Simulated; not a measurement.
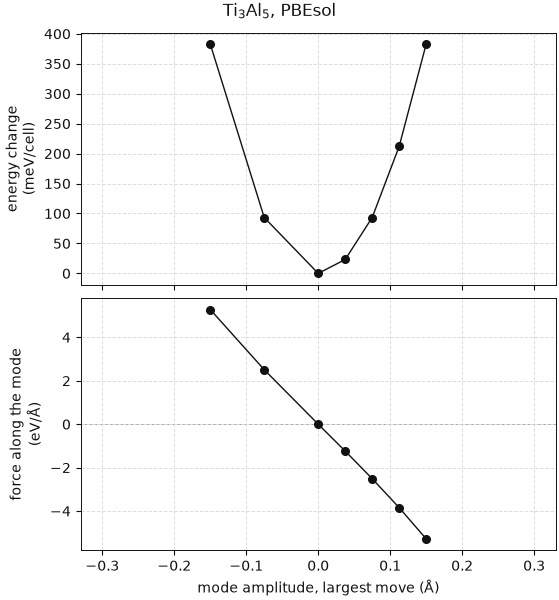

Plotted: energy change and force along the mode against mode amplitude for Ti₃Al₅, space group P4/mmm (No. 123).

Structure:
```
CELL_PARAMETERS angstrom
3.88330 0.00000 0.00000
0.00000 3.88330 0.00000
0.00000 0.00000 8.29688
ATOMIC_POSITIONS crystal
Ti 0.00000 0.00000 0.50000
Ti 0.50000 0.50000 0.00000
Ti 0.50000 0.50000 0.50000
Al 0.00000 0.50000 0.25235
Al 0.00000 0.50000 0.74765
Al 0.50000 0.00000 0.25235
Al 0.50000 0.00000 0.74765
Al 0.00000 0.00000 0.00000
```

Displacement pattern for amplitude 1 (x, y, z for each atom, in the order of the cell):
| atom | x | y | z |
| --- | --- | --- | --- |
| Ti1 | −0.17 | −0.17 | 0.00 |
| Ti2 | −0.39 | −0.39 | 0.00 |
| Ti3 | 0.25 | 0.25 | 0.00 |
| Al4 | −0.47 | 0.38 | 0.00 |
| Al5 | −0.47 | 0.38 | 0.00 |
| Al6 | 0.38 | −0.47 | 0.00 |
| Al7 | 0.38 | −0.47 | 0.00 |
| Al8 | 0.71 | 0.71 | 0.00 |

Method: a normal mode of the cell frozen into a crystal at growing amplitude, by plane-wave density functional theory with PAW datasets, free energies less that of the undisturbed cell; scalar-relativistic. Level: PBEsol, no spin polarisation.

| setting | value |
| --- | --- |
| wave cutoff | 420 eV |
| k mesh | 10×10×6 |
| occupations | Gaussian |
| smearing width | 0.15 eV |
| k shift | (0, 0, 0) (mesh steps) |
| start | relaxed |

The points at mode amplitude −0.225, −0.075, 0.15 and 0.3 follow from computed ones by symmetry.

The points at mode amplitude −0.3000 Å, −0.2250 Å, 0.1875 Å, 0.2250 Å, 0.2625 Å and 0.3000 Å are left out of the plot. What values does the calculation give there?

```csv
"mode amplitude, largest move (Å)",energy change (meV/cell),force along the mode (eV/Å)
-0.3000,1692.8,12.8
-0.2250,898.7,8.6
0.1875,609.8,-6.8
0.2250,898.7,-8.6
0.2625,1256.8,-10.5
0.3000,1692.8,-12.8
```

Run times: 9 of the runs behind this (PBEsol single point; inputs of 8 atoms) needed 7.4 to 26 s of wall time each (median 19 s), on 2 threads of Intel Xeon 6975P-C (Granite Rapids) or Intel Xeon Platinum 8375C (Ice Lake). Launch command: `dft run input.yaml --threads 2 --pin off --max-ram 5120MiB --backend cpu --events-out ev --progress --plain --runs-dir out`. The hosts were shared, so the times are rough. The program was a development build.
